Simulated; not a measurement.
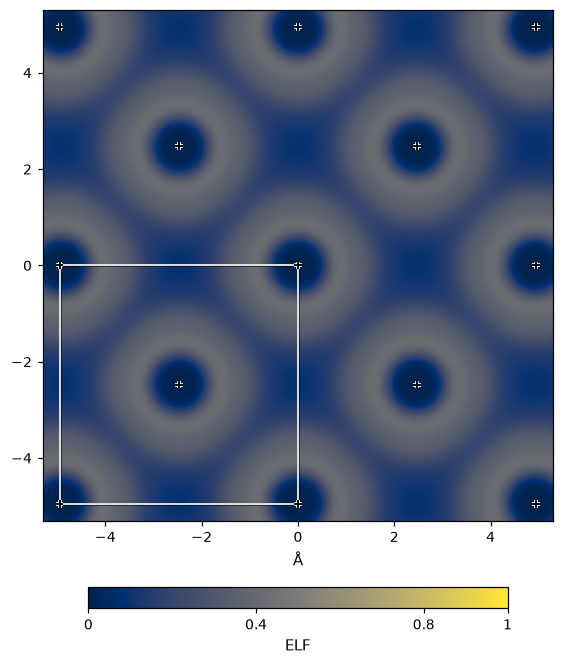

The electron localisation function on a plane through atoms (crosses mark nuclei in the plane).

Method: Kohn-Sham DFT of a periodic cell, LDA, built-in PAW.

Candidates:
A. Pb, a = 4.95 Å, b = 4.95 Å, c = 4.95 Å, α = 90.00°, β = 90.00°, γ = 90.00°. Space group Fm-3m; computed pressure about −2 GPa in this cell.
B. Sn, a = 5.96 Å, b = 5.96 Å, c = 3.24 Å, α = 90.00°, β = 90.00°, γ = 90.00°. Space group I4₁/amd; a cell that goes back to a database of computed crystals (as listed there, or changed since), not necessarily the ambient phase; computed pressure about −4 GPa in this cell.

Which candidate gave the map?

Candidate A: Pb on the (100) plane of the conventional cell, which holds Pb. Pb–Pb (3.50 Å): the ELF is about 0.20 at the midpoint: no shared electron pair shows on this line.

Time and hardware: of two timed runs behind this (LDA single point), the shorter took 0.68 s of wall time and the longer 3 s, on 2 threads of Arm Neoverse V1 or Arm Neoverse V2. The hosts were shared, so the times are rough. The program was a development build.
